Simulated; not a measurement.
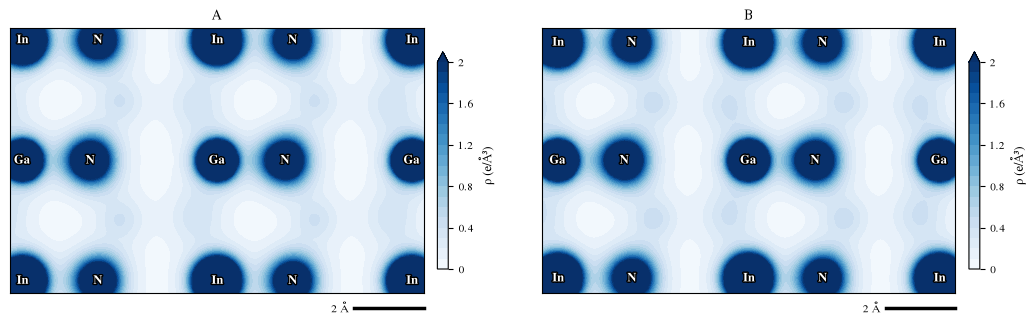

In3GaN4. The valence electron density of two cells that differ in size, on the (11̄0) plane of each (indices in the axes of the calculation cell), at one length scale and on one colour scale: A has 14.4 Å³ an atom and B 13.6.

Space group P6₃mc; a structure from a database of computed crystals, not necessarily the ambient phase.

The calculation used an electronic-structure code, DFT r2SCAN, scalar-relativistic, plane waves, PAW.

The density is the valence pseudo-density of a PAW calculation; it isn't the true density close to the nuclei.

Question: What does the compression do to the bonding and the properties?

Answer: From the larger cell to the smaller, Ga–N goes from 1.94 to 1.90 Å, and the density at its midpoint from 0.76 to 0.81 e/Å³; the pressure goes from 0.0 to 11 GPa; the Kohn–Sham gap goes from 0.42 eV to 0.65 eV.

Of two timed runs behind this (inputs of 16 atoms), the shorter took 84 s of wall time and the longer 2.2 min, on 4 threads of Intel Xeon Platinum 8488C (Sapphire Rapids). The hosts were shared, and the program was a development build.
